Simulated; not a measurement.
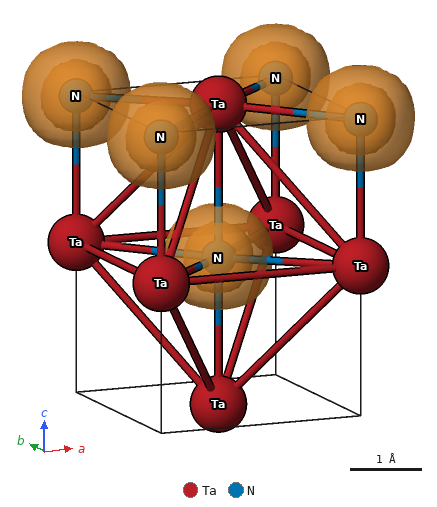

Figure. TaN. Isosurface of the electron localisation function at 0.75 (orange), seen slightly off an axis. Only the valence region is drawn (cores and ρ < 0.01 e/Å³ removed). Sticks mark near contacts.

Space group I4mm; changed on purpose from its base cell (all N atoms moved -0.050 Å, as atom 2 towards its neighbour atom 1 (Ta) at 2.179 A); not relaxed (largest force 0.4 eV/Å); computed pressure about 10 GPa in this cell.

Computed with an electronic-structure code, DFT r2SCAN, scalar-relativistic, plane waves, PAW.

Core electrons are frozen (PAW), and the valence fields are smoothed inside the atomic spheres.

### Identify the bonds, lone pairs and shells in this picture.

At this value the surface marks out two regions wrapped around N (the valence shell of each), counted in one cell of 4 atoms. Any copies at cell faces, edges or corners count once.

Values along some short contacts:
Ta–N (2.13 Å): the ELF peaks at about 0.80 in the valence shell of N, 0.6 Å from its nucleus, and is about 0.15 at the midpoint; no localised pair shows between them. Ta–Ta (3.08 Å): the ELF is about 0.20 at the midpoint; no localised pair shows between them.

The r2SCAN single point behind this (2 atoms in its input) took 55 s on one thread of Intel Xeon Platinum 8259CL (Skylake/Cascade Lake), with a peak memory of 0.62 GiB. Launch command: `dft run input.yaml --threads 1 --pin off --max-ram 2560MiB --backend cpu --events-out ev --progress --plain --runs-dir out`. The host was shared, so the time is rough. The program was a development build.
